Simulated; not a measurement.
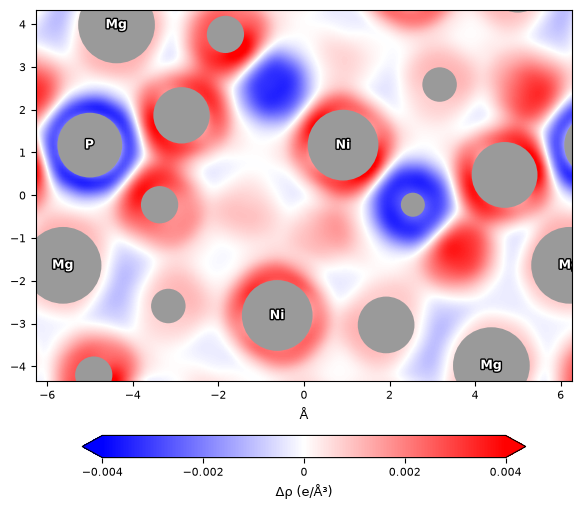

Mg$_{2}$Ni$_{3}$P: difference of two self-consistent densities at the same geometry, ρ(PBEsol) − ρ(PBE), on the (111) plane of the conventional cell. Grey discs cover the cores, where the PAW densities can't be compared. Cores are masked to 0.9 Å (Mg), 0.8 Å (Ni) and 0.8 Å (P).

Space group R-3m; computed without spin polarisation. The cell comes from a database of computed structures, not from a measurement.

Both runs: unnamed code, scalar-relativistic, plane waves and PAW, same cutoff, k-points and PAW files (made with PBE).

### What differs between the two levels of theory?

Against PBE, and outside the masked cores, the largest gain lies at the edge of the masked core of Ni, and the largest loss, 0.004 e/Å³, lies 0.9 Å from a phosphorus nucleus.
Bader charges are Mg +1.55, Ni −0.73 and P −0.90 e with PBE and Mg +1.54, Ni −0.74 and P −0.85 e with PBEsol.
At this volume the pressure is 5 GPa with PBE and −1 GPa with PBEsol.

Cost: of two timed runs behind this (inputs of 6 atoms), the shorter took 55 s of wall time and the longer 57 s, on 2 threads of Intel Xeon Platinum 8259CL (Skylake/Cascade Lake). The hosts were shared, so the times are rough. The program was a development build.
